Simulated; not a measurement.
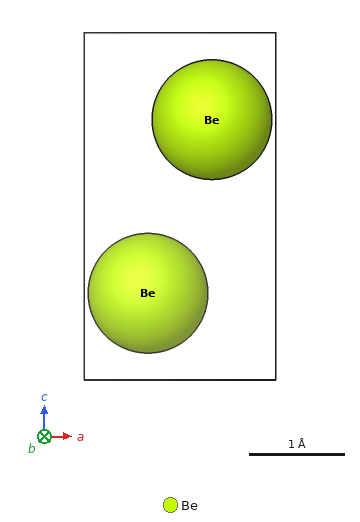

Fig. 1: The structure as given in the input (spheres-only view of the cell of the calculation, along the b axis).

## Single-point calculation of Be

Be (2 atoms in the cell), computed with DFT PBE, scalar-relativistic, plane waves, PAW, no spin polarisation.

The structure derives from an entry of the Crystallography Open Database.

Output
```
Engine: dft, aarch64-unknown-linux-gnu
Pseudopotentials: kind: paw
Pseudopotential: Be, paw, valence charge 2, recommended cutoff 420 eV (normal), Be.paw
Functional definition: PBE
  parameter kappa = 0.804
  parameter beta = 0.06672455060314922
  exchange = pbe_x(kappa = kappa, mu = beta*pi^2/3)
  correlation = pbe_c(beta = beta)
Crystal: 2 atoms, lattice volume = 17.184 Å³
Basis set: ecut = 420 eV, 313 PW (Γ), exchange–correlation on 32×32×50 points (8 copies of the dense FFT grid, shifted against one another)
Bands: 6, of which v1, the nominal top of the filled ones, is band 2 counted from 1 (1 counted from 0)
Symmetry: 24 space group operations
Space group: P63/mmc (ITA 194), of the structure as read, at distance tolerance 2.6e-5 Å
k-points: 222 of 3240
Non-local potential: Be, projectors of the file, l = 0: 2, l = 1: 2, l = 2: 1
PAW form: soft (Blöchl's): semilocal exchange-correlation on the pseudo side does not see the compensation charge
PAW one-centre angular grid: Be, 110 points (default); XC on 64 Gauss nodes
Initial density: superposition of atomic densities (neutral atoms: chi_scale 0, normalization atom), corrected by the library's trained network
Initial wavefunctions: pseudopotential atomic-orbital guess
Functional: x = pbe(κ = 0.804, μ = 0.2195149727645171), c = pbe(β = 0.06672455060314922)
SCF iter   1: F=—  HF=-185.483013 eV  |F-HF|=—  |Δ(HF+E_count)|=         —  Δρ=9.50e-4  dr2=9.65e-5  ethr=1.77e-3  ⟨swp⟩=5.5  Hψ=12111  notcnv=0
preconditioner: auto → none  [insulator: Δε(μ)=0.075 eV  Ē_g=12.142 eV  σ=0.050 eV  W_gap=0.53  n_scr=2 (ndim 8)  ℏωp=17.9 eV  f_vac=0.000  D(μ)=0.36/eV (n_scr^D=2)  ε∞_Penn≈3.2]
SCF iter   2: F=—  HF=-185.483007 eV  |F-HF|=—  |Δ(HF+E_count)|=   6.07e-6  Δρ=4.74e-4  dr2=2.37e-5  ethr=2.41e-6  ⟨swp⟩=1.4  Hψ=3206  notcnv=0
iter 3 did not close the SCF: its close was put off for the readings that it lacked (scf_convergence_deferred on its scf_iter line)
SCF iter   3: F=-185.482996 eV  HF=-185.482996 eV  |F-HF|=2.60e-10  |Δ(HF+E_count)|=   1.17e-5  Δρ=1.23e-5  dr2=1.62e-8  ethr=5.92e-7  ⟨swp⟩=1.0  Hψ=1330  notcnv=0
iter 4 did not close the SCF: its close was put off for the readings that it lacked (scf_convergence_deferred on its scf_iter line)
SCF iter   4: F=-185.482996 eV  HF=-185.482996 eV  |F-HF|=3.62e-11  |Δ(HF+E_count)|=   1.68e-8  Δρ=2.06e-6  dr2=3.85e-10  ethr=4.06e-10  ⟨swp⟩=2.1  Hψ=1759  notcnv=0
iter 5 did not close the SCF: its close was put off for the readings that it lacked (scf_convergence_deferred on its scf_iter line)
SCF iter   5: F=-185.482996 eV  HF=-185.482996 eV  |F-HF|=1.05e-12  |Δ(HF+E_count)|=  2.67e-11  Δρ=2.79e-7  dr2=7.52e-12  ethr=9.63e-12  ⟨swp⟩=1.0  Hψ=1336  notcnv=0
SCF iter   6: F=-185.482996 eV  HF=-185.482996 eV  |F-HF|=2.84e-14  |Δ(HF+E_count)|=  1.14e-12  Δρ=3.80e-8  dr2=1.30e-13  ethr=1.00e-12  ⟨swp⟩=1.0  Hψ=3347  notcnv=0
SCF 1 converged in 6 iterations: F = -185.482996 eV  dr2 = 1.30e-13
  greatest PAW one-centre occupation: 0.341 electrons in one spin orbital (limit 2), on the Be atom at site 1 (counted from 0), in its partial waves of l = 0
```

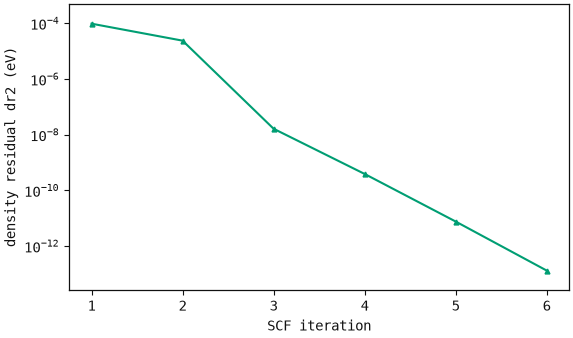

Fig. 2: Convergence of the self-consistent field: density residual dr2 against the SCF iteration. The residual falls at every step.

```
SCF converged after 6 iterations
Free energy (F): -185.482996 eV
Harris-Foulkes:  -185.482996 eV  (|F-HF|=2.84e-14)
Internal energy: -185.482547 eV  (E = F + TS)
E sigma→0 (E₀):  -185.482772 eV
Entropy (-TS):   -0.000448 eV (-0.224 meV/atom)
Fermi energy:    7.535446 eV
--- Per-component energies (eV) ---
  E_band       = 10.241842
  E_kinetic    = 39.950323
  E_local      = 4.976244  (includes V_loc(G=0)·N_el)
  E_nonlocal   = 8.525683
  E_hartree    = 0.077059
  E_xc         = -38.807212
  E_vxc        = -40.634421  (∫ρ·V_xc dr)
  E_paw        = -119.002054  (= ΣΔE_a)
  E_vpaw       = -2.730105  (= ΣTr[D̂ρ^β])
  E_aug_tail   = -0.000001  (compensation charges beyond the density's cutoff)
  E_ewald      = -81.202590
  E_smearing   = -0.000448  (= −TS)
  E_closure    = 0.000000  (closes the sum)
  Σ components = -185.482996   (vs F -185.482996, Δ=0.00e0)
--- Forces (eV/Å), atoms counted from 1 ---
  atom   1  Be     0.00000000    -0.00000000     0.00000000
  atom   2  Be    -0.00000000     0.00000000     0.00000000
  max |Σ_I F_I| component: 3.70e-17 eV/Å
--- Stress (GPa, compression-positive) ---
       -9.355278       0.000000       0.000000
        0.000000      -9.355278       0.000000
        0.000000       0.000000      -7.994817
  P = ⅓ Tr σ = -8.9018 GPa (-89.018 kbar)
--- Band table (eV; the first three rows and the last of 222) ---
  k-point 0: bands = ["-3.5180", "3.2588", "8.2858", "22.2743", "22.2743", "24.9836"]
  k-point 1: bands = ["-3.4336", "2.7490", "8.9864", "22.3485", "22.3485", "24.9541"]
  k-point 2: bands = ["-3.1805", "1.6877", "10.6164", "22.5658", "22.5658", "24.8247"]
  k-point 221: bands = ["6.3173", "6.3173", "7.7702", "7.7702", "12.9910", "12.9910"]
--- Bader charges: 2 sites ---
  site symbol  charge [e]  shift [e] shared [e]
     0     Be      0.0344     0.0000     0.0000
     1     Be      0.0344     0.0000     0.0000
  maxima off the nuclei: 2, with 0.0688 electrons
  on the straight line to a nucleus their density falls by 3.7e-5 of itself; PAW files or a low cutoff
  can make one that falls by little (a run on other files and one at a higher cutoff tell): if they did, read the shared
  charge, to which what the maxima have on the atom's side is counted
  estimated error of the sums over rays = 4.1e-4 e
```

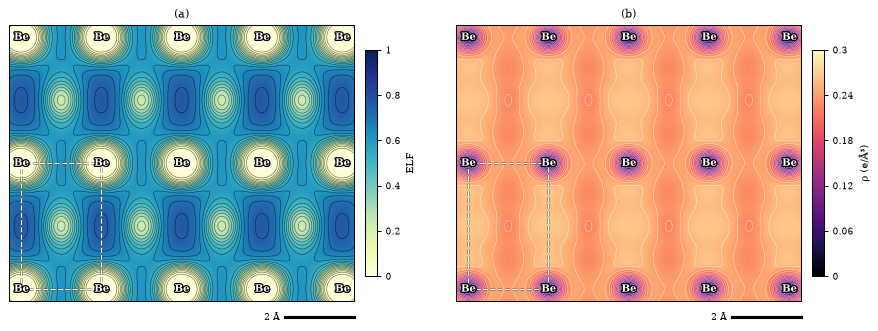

Fig. 3: (a) ELF; (b) valence charge density (pseudo) on the (010) plane of the conventional cell. Atoms in the plane: Be. Be–Be (2.33 Å): the density is about 0.24 e/Å³ at the midpoint; the ELF peaks at about 0.60 between the atoms. Away from the nuclei the density in this plane falls to 0.23 e/Å³ at its lowest. The fields are those of the smooth PAW valence density.

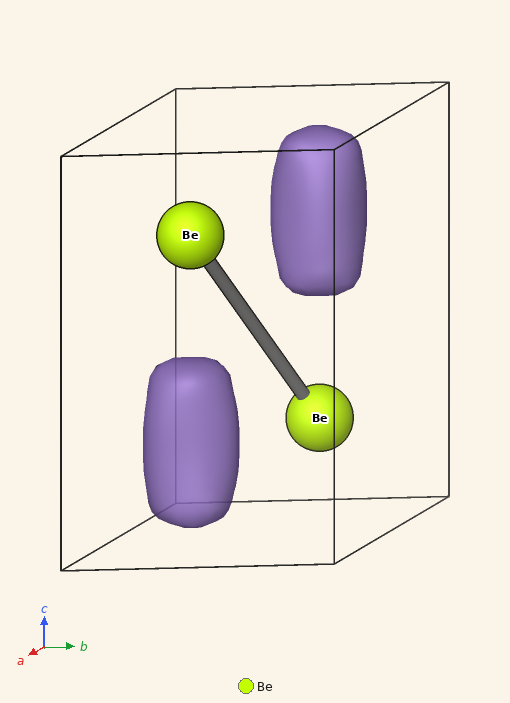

Fig. 4: Isosurface of the ELF at 0.7 (purple), seen slightly off an axis. Only the valence region is drawn (cores and ρ < 0.01 e/Å³ removed). Sticks mark near contacts. The outline is the cell set on symmetry axes. Values along some short contacts: Be–Be (2.27 Å): the ELF peaks at about 0.65 between the atoms. Be–Be (2.33 Å): the ELF peaks at about 0.60 between the atoms.

This output came from the following input.

Input
```yaml
crystal:
  lattice:
    - [2.3301211831, 0.0, 0.0]
    - [-1.1650605915, 2.0179441385, 0.0]
    - [0.0, 0.0, 3.6544962781]
  atoms:
    - { symbol: Be, position: [0.3333333333, 0.6666666667, 0.25] }
    - { symbol: Be, position: [0.6666666667, 0.3333333333, 0.75] }
basis:
  ecutwfc: 420
  fft_grid_basis: typed
kpoints:
  mp_grid: { grid: [18, 18, 10] }
hamiltonian:
  xc: pbe
scf:
  occupations: { method: gaussian, width: 0.05 }
output:
  forces: true
  stress: true
  eigenvalues: true
  bader: true
  write_density: true
  volumetric_format: npy
  elf: true
```

Run as:
```bash
dft run input.yaml --threads 1 --pin off --max-ram 2560MiB --backend cpu --events-out ev --progress --plain --runs-dir out
```

Key numbers

- outcome: converged
- space group (tolerance 0.01 Å): P6₃/mmc (194)
- electrons treated: 4
- free energy: −185.4830 eV
- Fermi energy: 7.535 eV
- gap on the k-point mesh: none (metallic)
- pressure: −8.90 GPa
- largest force (length of the vector): under 0.001 eV/Å
- hardware: 1 thread of Arm Neoverse V1, 24 GiB of memory available, shared host
- wall time: 42 s
- peak memory: 0.29 GiB

Notes

The cell is under a tension of 8.9 GPa at this level, so it is not at its volume of zero pressure.
